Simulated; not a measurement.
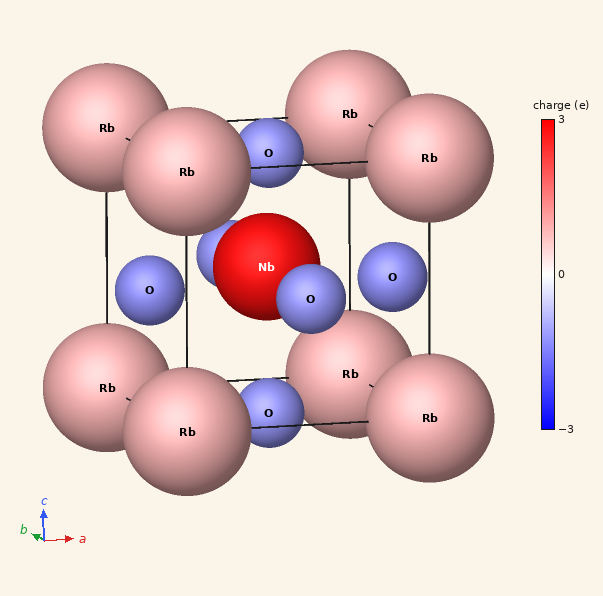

Spheres-only drawing of the structure, looking slightly off an axis. The lines enclose the simulation cell; boundary atoms appear with their images. The atoms of this RbNbO3 cell are coloured by their Bader charge.

The calculation used DFT, PAW plane waves, r2SCAN, with plane waves up to 500 eV, 7×6×6 k-mesh, Fermi-Dirac smearing of 0.028 eV, no spin polarisation.

> Interpret the colouring.

Most positive: Nb; most negative: O. Charges: about Rb +0.8 e; Nb +2.8 e; O -1.3 to -1.2 e.

Provenance: a measured structure from the Crystallography Open Database, scaled to 99.6 % of the listed volume; not relaxed. The program was used for an electronic-structure calculation on it.

At this level of theory the cell isn't at rest (forces up to 0.7 eV/Å), so its distances can differ from those at equilibrium, the more so the softer the solid.

Cost: the run behind this (5 atoms in its input) took 68 s on one thread (processor not recorded). The program was a development build.
